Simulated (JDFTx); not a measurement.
## A series of single points on HgS

System: HgS (2 atoms in the cell).
Method: Kohn-Sham DFT of a periodic cell, PBEsol, PseudoDojo-SR-PBEsol-0.4.1-standard, no spin polarisation (JDFTx 1.7.0 (patched build)).

The 7 runs differ only in the geometry, by an even scaling of the cell at fixed fractional positions. The structure derives from a Materials Project entry.

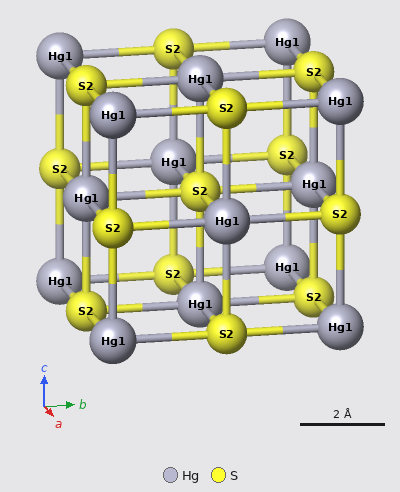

Figure 1. The structure of run 4 (ball-and-stick view of the cell 4 times as large as that of the calculation, set on its symmetry axes, seen slightly off an axis; atoms are numbered from 1 in the order of the input). An atom can appear more than once, as a periodic image.

## Input of run 4
```
lattice \
    0.0000000000     5.2737815282     5.2737815282 \
    5.2737815282     0.0000000000     5.2737815282 \
    5.2737815282     5.2737815282     0.0000000000
coords-type Lattice
ion Hg     0.0000000000     0.0000000000     0.0000000000 1
ion S      0.5000000000     0.5000000000     0.5000000000 1

ion-species pseudo/Hg.upf
ion-species pseudo/S.upf
elec-cutoff 33 264
elec-ex-corr gga-PBEsol
kpoint-folding 8 8 8
elec-smearing Fermi 0.0018374661
elec-n-bands 19
electronic-SCF nIterations 100 energyDiffThreshold 1e-09
electronic-minimize nIterations 30 energyDiffThreshold 1e-7
forces-output-coords Cartesian

dump-name run.$VAR
dump End Ecomponents EigStats BandEigs Kpoints Forces Stress ElecDensity Dtot KEdensity
```

Command:
```bash
jdftx -c 1 -i HgS.in -o HgS.out
```

Lattice vectors (Å) and fractional positions of run 4:
```
   0.000000    2.790765    2.790765
   2.790765    0.000000    2.790765
   2.790765    2.790765    0.000000
Hg  0.000000  0.000000  0.000000
S   0.500000  0.500000  0.500000
```

Run 6 differs from it as follows:
```diff
-    0.0000000000     5.2737815282     5.2737815282 \
-    5.2737815282     0.0000000000     5.2737815282 \
-    5.2737815282     5.2737815282     0.0000000000
+    0.0000000000     5.3431813490     5.3431813490 \
+    5.3431813490     0.0000000000     5.3431813490 \
+    5.3431813490     5.3431813490     0.0000000000
```

## Results, with one run withheld

| run | volume per atom (Å³) | free energy per atom, from the lowest run given (meV) | pressure (GPa) |
| --- | --- | --- | --- |
| 1 | 20.431 | 0.00 | −0.88 |
| 2 | 20.866 | 4.51 | −2.45 |
| 3 | 21.301 | 12.99 | −3.81 |
| 4 | 21.736 | 24.95 | −5.01 |
| 5 | 22.170 | 39.95 | −6.06 |
| 6 | 22.605 | ? | ? |
| 7 | 23.040 | 77.57 | −7.76 |

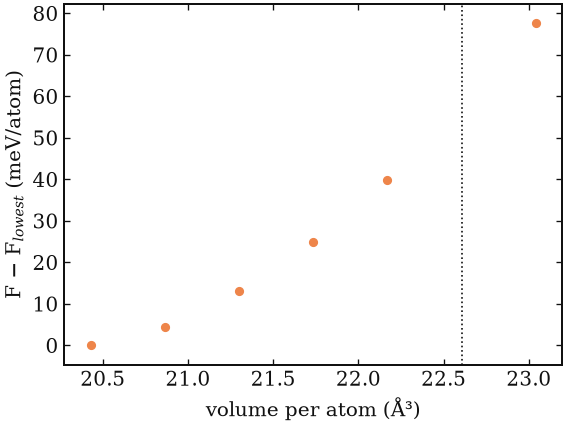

Figure 2. Free energy per atom of the runs given; the dotted line marks run 6.

Estimate the energy of run 6 from the others.

A cubic polynomial in V^(−2/3) (the Birch–Murnaghan form), fitted to the 6 runs given, misses them by at most 0.01 meV per atom. With x = V^(−2/3) − 0.12908 Å⁻², it reads F = 19.817 − 7098 x + 6.0076e+05 x² + 2.9596e+06 x³ (meV per atom). At run 6 it gives 57.60 meV per atom, and the run itself gives 57.61. The slope of the fit gives a pressure −dF/dV of −6.95 GPa there, and the run prints −6.97 GPa. The fit has no minimum inside this range.

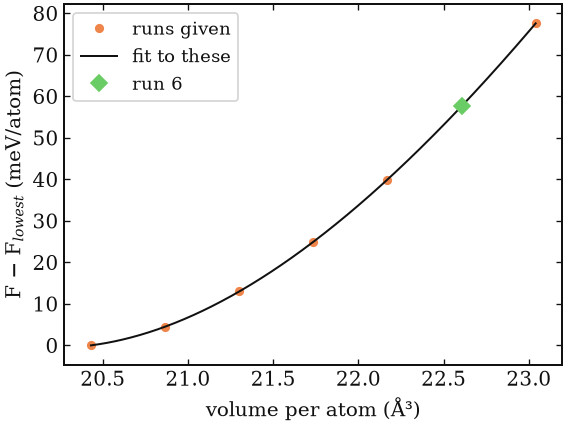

Figure 3. The fit and the withheld run.

## Some lines of the output (run 6)
```
[...]
unit cell volume = 305.091
     Etot =     -166.4134809589451720
        F =     -166.4138215037538941
	HOMO-LUMO gap: +0.002157
	Optical gap  : +0.037791 at state 9 ( [ +0.000000 +0.125000 -0.375000 ] spin 0 )
```

Notes: Spin–orbit coupling is left out, which matters for Hg.

Time and hardware: 7 timed runs behind this (PBEsol equation of state; inputs of 2 atoms) took 70 to 73 s of wall time each (median 72 s), on one thread of Arm Neoverse V1. The hosts were shared with other jobs, which can slow a run.
